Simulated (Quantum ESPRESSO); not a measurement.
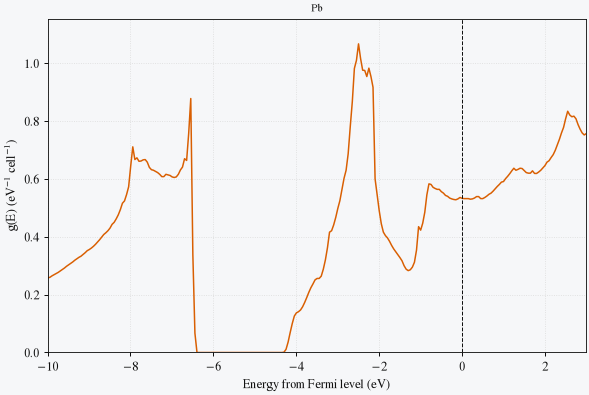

Density of states. Energies are counted from the Fermi level.

Structure: fcc Pb, space group Fm-3m (No. 225), 1 atom in the primitive cell; cubic a = 4.950 Å.

Method: AM05, PSlibrary FR PAW PBE, spin-orbit coupling, no magnetisation, 9×9×9 k mesh in the self-consistent step, 626 eV cutoff, cold smearing of 0.2 eV (Quantum ESPRESSO).

What is the density of states at the Fermi level?

It is a metal. The density of states at the Fermi level is about 0.53 per eV and cell (mean within 0.25 eV).

The density of states was taken with the optimised tetrahedron method. The potentials were made for another functional. The k mesh is thin for a metal, so its Fermi level is uncertain.

Run time: the Quantum ESPRESSO run behind this took 88 s of wall time on one thread of Intel Xeon 6985P-C (Granite Rapids). The host was shared, so the time is rough. Quantum ESPRESSO was version 7.5.
